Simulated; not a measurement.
# Run report: ZnO, single-point calculation (part 2 of 2)

Continued. System: ZnO (slab, 20 atoms in the cell). Method: DFT PBEsol, scalar-relativistic, plane waves, PAW, no spin polarisation; cutoff 420 eV, 9×5×1 k-mesh, Gaussian smearing of 0.05 eV. The structure derives from an entry of the Crystallography Open Database. It belongs to a series of runs on one base structure; here: (1 0 1) slab cut from the bulk.

Geometry of the input (Å; fractional positions):
```
3.2300  0.0000  0.0000
-1.6150  5.9172  0.0000
0.0000  0.0000  26.9141
O  0.3895  0.7790  0.2787
Zn 0.8797  0.7595  0.3203
Zn 0.1484  0.2967  0.3355
O  0.7326  0.4652  0.3550
O  0.0012  0.0025  0.3703
Zn 0.4915  0.9830  0.4119
Zn 0.7601  0.5202  0.4271
O  0.3444  0.6887  0.4466
O  0.6130  0.2260  0.4618
Zn 0.1032  0.2065  0.5035
Zn 0.3718  0.7437  0.5187
O  0.9561  0.9122  0.5382
O  0.2247  0.4494  0.5534
Zn 0.7150  0.4299  0.5950
Zn 0.9836  0.9672  0.6103
O  0.5678  0.1357  0.6297
O  0.8365  0.6729  0.6450
Zn 0.3267  0.6534  0.6866
Zn 0.5953  0.1907  0.7019
O  0.1796  0.3592  0.7213
```

Output, continued
```
--- Forces (eV/Å), atoms counted from 1 ---
  atom   1  O      0.00001788    -0.27152811     1.74363198
  atom   2  Zn    -0.00002830     0.35692361    -2.30380541
  atom   3  Zn     0.00000015     0.22623978     0.82743542
  atom   4  O      0.00000981    -0.90912708    -0.30592929
  atom   5  O      0.00008060     0.60732112     0.14682432
  atom   6  Zn    -0.00003546     0.02584510    -0.25314917
  atom   7  Zn     0.00002361    -0.03303188    -0.01043115
  atom   8  O      0.00007089    -0.03741782     0.07260801
  atom   9  O      0.00016610     0.03943194     0.20018762
  atom  10  Zn    -0.00026994    -0.02367110    -0.18884602
  atom  11  Zn     0.00022972     0.03789197    -0.14322217
  atom  12  O     -0.00012660    -0.03102405     0.14814971
  atom  13  O      0.00064106     0.01766745     0.24221600
  atom  14  Zn    -0.00056052    -0.09828018    -0.20923880
  atom  15  Zn     0.00076037     0.12564987    -0.23021476
  atom  16  O     -0.00041134    -0.31303707     0.14868793
  atom  17  O     -0.00304428     0.44271806     0.49614041
  atom  18  Zn     0.00338689    -1.29802416     0.00718824
  atom  19  Zn     0.00030001     1.51796688     0.23964161
  atom  20  O     -0.00121043    -0.38252041    -0.62783734
  max |Σ_I F_I| component: 3.71e-5 eV/Å
--- Stress (GPa, compression-positive) ---
       -1.667914       0.006328      -0.000199
        0.006328      -1.235577       0.171403
       -0.000199       0.171403      -0.831351
  P = ⅓ Tr σ = -1.2449 GPa (-12.449 kbar)
--- Band table (eV; the first three rows and the last of 23) ---
  k-point 0: bands = ["-18.9308", "-18.5587", "-18.3797", "-18.2522", "-18.0610", "-17.9546", "-17.8552", "-17.7176", "-17.1850", "-15.1537", "-7.2699", "-7.0836", "-6.9091", "-6.8783", "-6.8003", "-6.7405", "-6.6390", "-6.6029", "-6.5790", "-6.5082", "-6.4976", "-6.4432", "-6.4067", "-6.3895", "-6.3439", "-6.3055", "-6.2602", "-6.2402", "-6.2203", "-6.1828", "-6.1442", "-6.0641", "-6.0234", "-5.9629", "-5.9512", "-5.9229", "-5.8848", "-5.7985", "-5.7595", "-5.7111", "-5.5505", "-5.4584", "-5.4347", "-5.4048", "-5.3586", "-5.3319", "-5.3037", "-5.2508", "-5.1852", "-5.1333", "-5.1063", "-5.0636", "-5.0610", "-4.9938", "-4.9091", "-4.8620", "-4.7330", "-4.6746", "-4.5537", "-4.5332", "-4.5021", "-4.2256", "-4.2029", "-4.1617", "-3.9121", "-3.7993", "-3.5441", "-2.8527", "-2.6126", "-2.5751", "-2.4910", "-2.2801", "-2.2550", "-2.0509", "-1.9253", "-1.9188", "-1.8758", "-1.7201", "-1.7091", "-1.6013", "-1.5035", "-1.2664", "-1.2368", "-1.1945", "-0.9706", "-0.8208", "-0.7393", "-0.5448", "0.1179", "0.2239", "0.5608", "1.0239", "1.9349", "3.0814", "3.9669", "4.1396", "4.6926", "4.8968", "5.0820", "5.2334", "5.5599", "5.8048", "6.2448", "6.6656", "6.8647", "7.5221", "7.7503", "7.8389", "8.0054", "8.1992"]
  k-point 1: bands = ["-18.8913", "-18.5326", "-18.4053", "-18.2360", "-18.1008", "-17.9523", "-17.8982", "-17.7086", "-17.1836", "-15.1534", "-7.2449", "-7.0668", "-6.9096", "-6.8569", "-6.8020", "-6.7357", "-6.6966", "-6.6255", "-6.5650", "-6.5154", "-6.4765", "-6.4483", "-6.4117", "-6.3944", "-6.3416", "-6.3104", "-6.2792", "-6.2348", "-6.2142", "-6.1671", "-6.1217", "-6.0803", "-6.0281", "-5.9996", "-5.9301", "-5.9020", "-5.8213", "-5.7882", "-5.7552", "-5.6912", "-5.5527", "-5.4865", "-5.4229", "-5.4025", "-5.3681", "-5.3351", "-5.3015", "-5.2469", "-5.2074", "-5.1276", "-5.0957", "-5.0625", "-5.0271", "-4.9896", "-4.9033", "-4.8541", "-4.7321", "-4.6499", "-4.5914", "-4.5361", "-4.4531", "-4.2547", "-4.1516", "-4.1236", "-3.9151", "-3.6077", "-3.4968", "-3.1154", "-2.7573", "-2.7311", "-2.5152", "-2.2819", "-2.2352", "-2.1084", "-2.0127", "-1.9095", "-1.8023", "-1.7711", "-1.6821", "-1.6341", "-1.4043", "-1.3948", "-1.2674", "-1.2218", "-1.0624", "-0.9968", "-0.7864", "-0.0918", "0.0930", "0.3214", "0.5548", "1.3563", "2.1518", "3.1741", "3.3464", "4.1941", "4.3562", "4.7289", "5.2019", "5.3521", "5.6028", "6.2154", "6.3597", "6.7961", "7.0583", "7.5223", "7.7265", "7.7978", "8.0597", "8.1866"]
  k-point 2: bands = ["-18.8006", "-18.5571", "-18.3794", "-18.2259", "-18.1624", "-18.0001", "-17.9177", "-17.7067", "-17.1812", "-15.1529", "-7.2001", "-7.0043", "-6.9104", "-6.8718", "-6.8095", "-6.7641", "-6.6929", "-6.6426", "-6.5314", "-6.5281", "-6.4833", "-6.4563", "-6.4223", "-6.3971", "-6.3966", "-6.3083", "-6.3014", "-6.2135", "-6.2090", "-6.1509", "-6.1229", "-6.0838", "-6.0426", "-6.0035", "-5.8945", "-5.8693", "-5.7705", "-5.7638", "-5.7439", "-5.6632", "-5.5557", "-5.5171", "-5.4331", "-5.4053", "-5.3986", "-5.3329", "-5.2955", "-5.2905", "-5.2367", "-5.1222", "-5.1211", "-5.0589", "-4.9983", "-4.9834", "-4.8388", "-4.8004", "-4.7312", "-4.6629", "-4.6037", "-4.4776", "-4.3593", "-4.1341", "-4.1183", "-3.9593", "-3.7875", "-3.5731", "-3.4341", "-3.1278", "-2.9740", "-2.9376", "-2.8564", "-2.5994", "-2.4385", "-2.2910", "-2.0651", "-1.9515", "-1.8428", "-1.7139", "-1.6369", "-1.4776", "-1.4723", "-1.3164", "-1.2554", "-1.1691", "-1.0706", "-1.0512", "-0.9194", "-0.0045", "0.3944", "0.5447", "0.6746", "2.0312", "2.2382", "2.6810", "3.3299", "3.6241", "4.1172", "4.6611", "5.3377", "5.5389", "5.9464", "6.3636", "6.6924", "6.9353", "7.2349", "7.4165", "7.6239", "7.8079", "7.9924", "8.1857"]
  k-point 22: bands = ["-18.5234", "-18.2232", "-18.1239", "-17.9334", "-17.9243", "-17.8091", "-17.7293", "-17.5976", "-16.9702", "-14.9291", "-7.0850", "-6.9770", "-6.8931", "-6.8051", "-6.6668", "-6.6093", "-6.5841", "-6.4985", "-6.4309", "-6.4036", "-6.3769", "-6.2926", "-6.2523", "-6.2168", "-6.1863", "-6.1026", "-6.0614", "-6.0308", "-5.9995", "-5.9647", "-5.9287", "-5.8971", "-5.8734", "-5.8506", "-5.7724", "-5.7571", "-5.7513", "-5.6702", "-5.6458", "-5.5732", "-5.5464", "-5.5196", "-5.4722", "-5.3668", "-5.2955", "-5.2054", "-5.1918", "-5.1604", "-5.1048", "-5.0796", "-5.0611", "-4.9825", "-4.9398", "-4.9195", "-4.8336", "-4.7612", "-4.7225", "-4.6526", "-4.6127", "-4.5734", "-4.5161", "-4.4732", "-4.3802", "-4.3280", "-4.2442", "-4.1200", "-3.9880", "-3.8671", "-3.7265", "-3.5526", "-3.4038", "-3.2454", "-3.1424", "-3.1062", "-2.9515", "-2.8102", "-2.7965", "-2.5366", "-2.4979", "-2.2467", "-2.1308", "-1.9951", "-1.8806", "-1.7330", "-1.6963", "-1.4800", "-1.3770", "-1.1480", "-0.1744", "0.4150", "1.6059", "3.7546", "4.1491", "4.5288", "4.8722", "5.3548", "5.6341", "5.8550", "6.0350", "6.2633", "6.4704", "6.9271", "7.0624", "7.1970", "7.4426", "7.6262", "7.8024", "7.9465", "7.9605", "8.0984"]
```

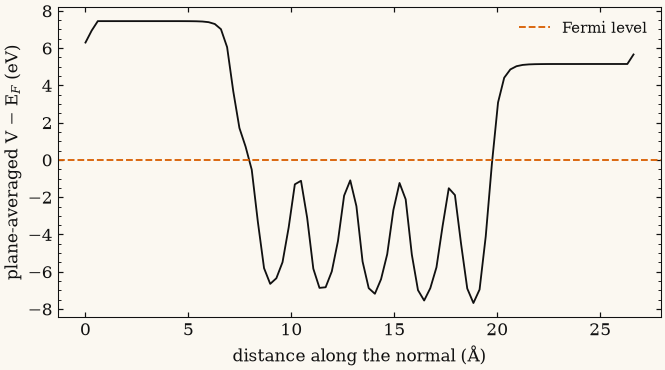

Fig. 1: Plane average of the electrostatic potential energy of an electron across the cell, from the Fermi level. The vacuum level lies 5.15 eV above the Fermi level on the upper side and 7.45 eV on the lower.

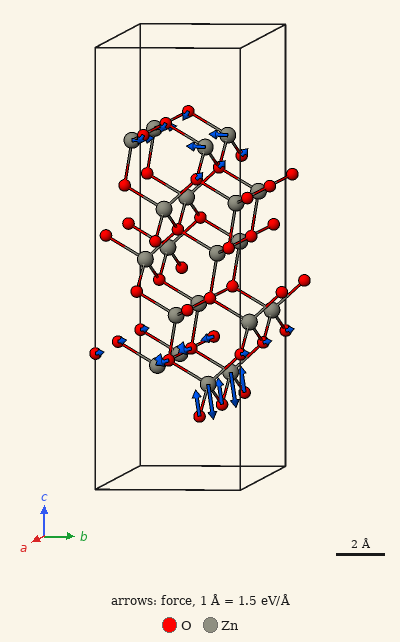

Fig. 2: Forces on the atoms as blue arrows (ball-and-stick view of the 2 × 1 repeat of the cell, with the vacuum cut short, seen slightly off an axis; bonded neighbours outside the cell are drawn too); the smallest are left out. The largest act on Zn2 (2.33 eV/Å); O1 (1.76 eV/Å); Zn19 (1.54 eV/Å); Zn18 (1.30 eV/Å), among others. Atoms are counted from 1 in the order of the input and aren't labelled in the picture. The geometry is not a stationary point of this energy.

Key numbers

```csv
quantity,value
outcome,converged
electrons treated,180
free energy,−38416.0187 eV
"work function, top face",5.15 eV
"work function, bottom face",7.45 eV
Fermi energy,0.418 eV
gap on the k-point mesh,none (metallic)
work function (upper face),5.15 eV
largest force (length of the vector),2.331 eV/Å
wall time,42 s (CPU time 83 s)
peak memory,1.6 GiB
```

Warnings of the run: the k-point mesh lowers the symmetry that the run can use.

Hardware used: 2 threads of AMD EPYC 9R45 (Zen 5). The host was shared, and the program was a development build.
